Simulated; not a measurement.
System: Rh, space group P6_3/mmc (No. 194).

Structure:
```xyz
2
Lattice="2.6887 0.0000 0.0000 -1.3444 2.3285 0.0000 0.0000 0.0000 4.3290" Properties=species:S:1:pos:R:3 pbc="T T T"
Rh    1.3444    0.7762    3.2468
Rh    0.0000    1.5523    1.0823
```

Displacement pattern for amplitude 1 (x, y, z for each atom, in the order of the cell):
```tsv
atom	x	y	z
Rh1	0.71	0.71	0.00
Rh2	-0.71	-0.71	0.00
```

Calculation: a normal mode of the cell frozen into a crystal at growing amplitude, by plane-wave density functional theory with PAW datasets, free energies less that of the undisturbed cell; scalar-relativistic. Level: PBEsol, no spin polarisation.

- wave cutoff: 420 eV
- k mesh: 24×24×14
- occupations: Gaussian
- smearing width: 0.15 eV
- k shift: (0, 0, 0) (mesh steps)
- start: relaxed

What does the calculation give for the energy change against mode amplitude? The mode amplitude takes the values −0.3000, −0.2250, −0.1500, −0.0750, 0.0000, 0.0750, 0.1500, 0.2250, 0.2625, 0.3000 Å.

The energy rises on both sides of the starting structure, which is therefore the lowest of these points. The energy change is 517.7 meV/cell at mode amplitude −0.3000 Å and 692.2 meV/cell at 0.3000 Å; the lowest computed point is at mode amplitude 0.0000 Å (0.0 meV/cell), and no other minimum shows. The harmonic force constant k (E = k x²/2 near the start) is 18.2 eV/Å². The phonon wavenumber is 157 cm⁻¹.

```json
{"mode amplitude, largest move (Å)": "-0.3000", "energy change (meV/cell)": "517.7"}
{"mode amplitude, largest move (Å)": "-0.2250", "energy change (meV/cell)": "346.0"}
{"mode amplitude, largest move (Å)": "-0.1500", "energy change (meV/cell)": "175.0"}
{"mode amplitude, largest move (Å)": "-0.0750", "energy change (meV/cell)": "48.5"}
{"mode amplitude, largest move (Å)": "0.0000", "energy change (meV/cell)": "0.0"}
{"mode amplitude, largest move (Å)": "0.0750", "energy change (meV/cell)": "52.6"}
{"mode amplitude, largest move (Å)": "0.1500", "energy change (meV/cell)": "204.5"}
{"mode amplitude, largest move (Å)": "0.2250", "energy change (meV/cell)": "427.7"}
{"mode amplitude, largest move (Å)": "0.2625", "energy change (meV/cell)": "556.9"}
{"mode amplitude, largest move (Å)": "0.3000", "energy change (meV/cell)": "692.2"}
```

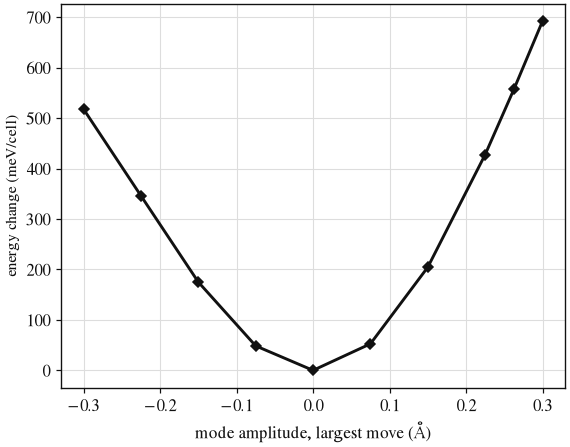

Cost: 10 of the runs behind this (PBEsol single point; inputs of 2 atoms) needed 7 to 33 s of wall time each (median 24 s), on 2 threads of Arm Neoverse V2. Launch command: `dft run input.yaml --threads 2 --pin off --max-ram 5120MiB --backend cpu --events-out ev --progress --plain --runs-dir out`. The hosts were shared with other jobs. The program was a development build.
